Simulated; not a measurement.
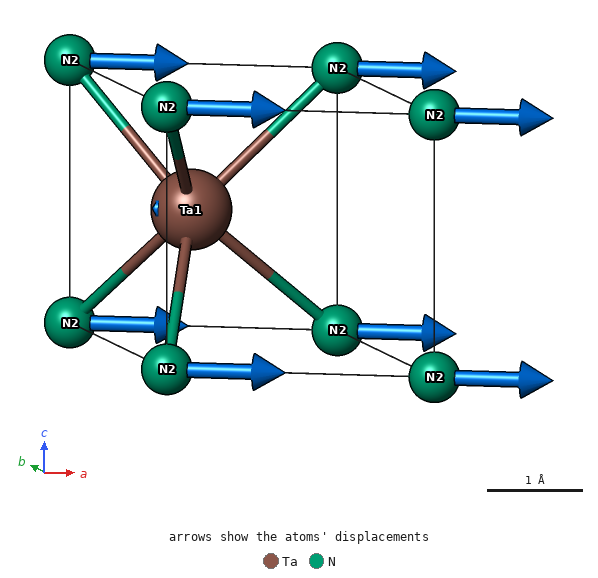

The lowest optical mode of a crystal of TaN relaxed at 30 GPa, space group P-6m2 (No. 187), at the zone centre. The blue arrows are the displacements of the atoms (eigenvector over the root of the mass), of arbitrary overall length and sign. A ball-and-stick model of the cell of the calculation, seen slightly off an axis.

Computed with an electronic-structure code, DFT PBEsol, scalar-relativistic, plane waves, PAW. (plane-wave cutoff 420 eV; k-point mesh 18 × 18 × 14; occupations fermi dirac; smearing width 0.15 eV; target pressure 30 GPa; no spin polarisation)

The frequencies depend somewhat on the k-mesh and the smearing.

Is this crystal at a minimum with respect to the drawn distortion?

Answer. Yes: this softest mode has a real frequency, and so have all others here. That speaks for this wave vector alone: the rest of the zone isn't judged here. This is the E′ mode (doubly degenerate; one member of the set is drawn) at 595 cm⁻¹, the lowest optical level, infrared- and Raman-active by symmetry. The N sublattice moves against the Ta sublattice, along a; the kinetic energy is shared as N 93 %, Ta 7 %. In this calculation the crystal has no gap, so free carriers would screen its infrared response.

Timing: the PBEsol phonon run behind this took 88 s on one thread of Arm Neoverse V1, with a peak memory of 0.81 GiB. Launch command: `dft run input.yaml --threads 1 --pin off --max-ram 3072MiB --backend cpu --events-out ev --progress --plain --runs-dir out`. The host was shared, so the time is rough. The program was a development build.
